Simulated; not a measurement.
System: BP, space group P6_3mc (No. 186).

Structure:
```cif
data_structure
_symmetry_space_group_name_H-M 'P 1'
_symmetry_Int_Tables_number 1
_cell_length_a 3.0801
_cell_length_b 3.0801
_cell_length_c 5.1171
_cell_angle_alpha 90.000
_cell_angle_beta 90.000
_cell_angle_gamma 120.000
_cell_volume 42.04
loop_
_atom_site_label
_atom_site_type_symbol
_atom_site_fract_x
_atom_site_fract_y
_atom_site_fract_z
_atom_site_occupancy
B1 B 0.66667 0.33333 0.50074 1
B2 B 0.33333 0.66667 0.00074 1
P1 P 0.66667 0.33333 0.87426 1
P2 P 0.33333 0.66667 0.37426 1
```

How it was computed, with an electronic-structure code: harmonic phonon frequencies at the zone centre with atoms at rest in the given cell, without the long-range term of polar modes, the three translations left out, imaginary frequencies are negative; plane waves with PAW datasets, Γ-centred k mesh. Level: LDA, no spin polarisation.

```csv
setting,value
wave cutoff,420 eV
k mesh,12×12×8
occupations,fixed
pressure,15 GPa
phonon method,linear response
```

What does the calculation give for the zone-centre optical phonon frequencies (the three acoustic modes are left out)?

No frequency is imaginary, so the structure is stable to these displacements (zone-boundary modes weren't tested here). The highest mode lies at 879.9 cm⁻¹ (without the field of polar modes). The optical modes lie at 206.6 (×2), 556.4, 843.6, 848.7 (×2), 870.8, 879.9 (×2) cm⁻¹.

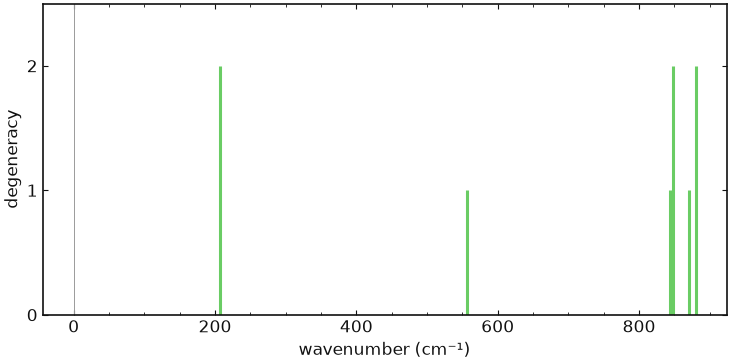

Caveats: a crossing between the sampled k points may be missed; gap may have closed between mesh points.

The LDA phonon run behind this needed 2.4 min (wall time) on one thread of Intel Xeon Platinum 8488C (Sapphire Rapids), with a peak memory of 0.99 GiB. Command: `dft run input.yaml --threads 1 --pin off --max-ram 3072MiB --backend cpu --events-out ev --progress --plain --runs-dir out`. The host was shared with other jobs. The program was a development build.
